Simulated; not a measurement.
The structure in question:

```
CELL_PARAMETERS angstrom
3.81100 0.00000 0.00000
-1.90550 3.30042 0.00000
0.00000 0.00000 6.13600
ATOMIC_POSITIONS crystal
Sn 0.00000 0.00000 0.00000
Se 0.33333 0.66667 0.24900
Se 0.66667 0.33333 0.75100
```

**What would you see if this were drawn?**

The compound is SnSe2. It belongs to space group P-3m1 (No. 164) and has a primitive hexagonal lattice. Prototype: cadmium iodide (CdI₂, 1T) type. Content of the cell: 1 Sn, 2 Se (Z = 1). The polyhedra are SnSe6 octahedra; they share edges. Each Sn atom is coordinated by six Se in an octahedral arrangement at 2.68 Å. The Se atoms are each bonded to three Sn in a trigonal pyramidal arrangement at 2.68 Å. The contacts within bonding distance build SnSe2 layers parallel to (001).

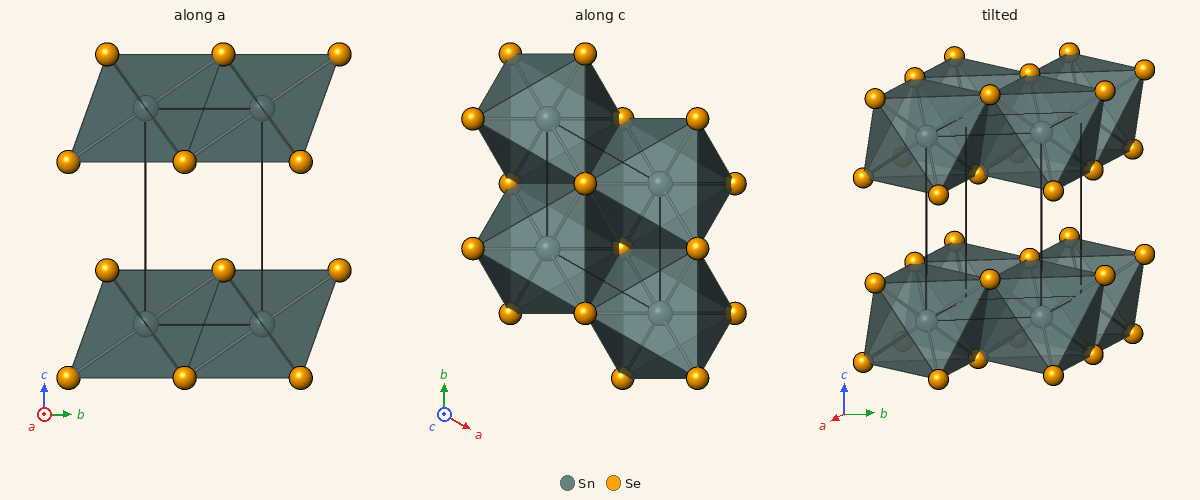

View along the a axis, along the c axis and slightly off an axis, drawn as a polyhedral model. The edges of the conventional unit cell are marked. A few atoms beyond the faces are included. Colours: tin teal, selenium orange.

Origin of the cell: a structure as deposited in the Crystallography Open Database. Earlier steps of the study may have refined or changed the cell and positions. An electronic-structure calculation with the program was run on it.

At this level of theory the cell isn't at rest (forces up to 0.8 eV/Å), so its distances can differ from those at equilibrium, the more so the softer the solid.

The PBE+D3(BJ) single point behind this (3 atoms in its input) took 16 s (wall time) on one thread of Arm Neoverse V1, with a peak memory of 0.44 GiB. Launch command: `dft run input.yaml --threads 1 --pin off --max-ram 2560MiB --backend cpu --events-out ev --progress --plain --runs-dir out`. The host was shared, so the time is rough. The program was a development build.
